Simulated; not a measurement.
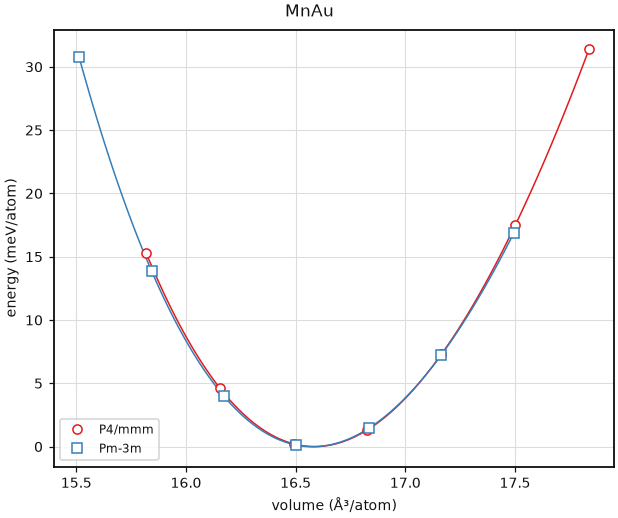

The plot gives the computed energy against volume, with one curve for each structure, for MnAu. Each energy curve has its own zero, so the curves don't rank the structures.

How it was computed, with an electronic-structure code: plane-wave DFT, collinear spins; energies at scaled volumes of the given cell, shape and fractions fixed, counted from the fit's minimum, third-order Birch-Murnaghan fit. Level: r2SCAN, collinear spin, no spin-orbit coupling.

k mesh 8×8×8; occupations Fermi–Dirac; smearing width 0.05 eV; potentials built-in PAW; wave cutoff 500 eV; density cutoff 2000 eV.

Question: Order the curves by fitted bulk modulus, smallest first.

Answer: Pm-3m 122.1, P4/mmm 124.6 GPa.

Keep in mind: spin-orbit coupling left out, heavy elements; state may lie high; the atomic fractions, and in a volume scan the shape, are frozen while scaling, which makes layered, chain and framework solids too stiff.

The computed values:

P4/mmm:
| volume (Å³/atom) | energy (meV/atom) |
| --- | --- |
| 15.82 | 15.33 |
| 16.15 | 4.64 |
| 16.49 | 0.21 |
| 16.83 | 1.32 |
| 17.16 | 7.28 |
| 17.50 | 17.47 |
| 17.84 | 31.38 |

Pm-3m:
| volume (Å³/atom) | energy (meV/atom) |
| --- | --- |
| 15.51 | 30.75 |
| 15.84 | 13.89 |
| 16.17 | 3.98 |
| 16.50 | 0.11 |
| 16.83 | 1.47 |
| 17.16 | 7.22 |
| 17.49 | 16.84 |

Cost: of two timed runs behind this (r2SCAN equation of state; inputs of 2 atoms), the shorter took 40 s of wall time and the longer 78 s, on 2 threads of AMD EPYC 7R13 (Zen 3) or AMD EPYC 7R43 (Zen 3). The hosts were shared with other jobs. The program was a development build.
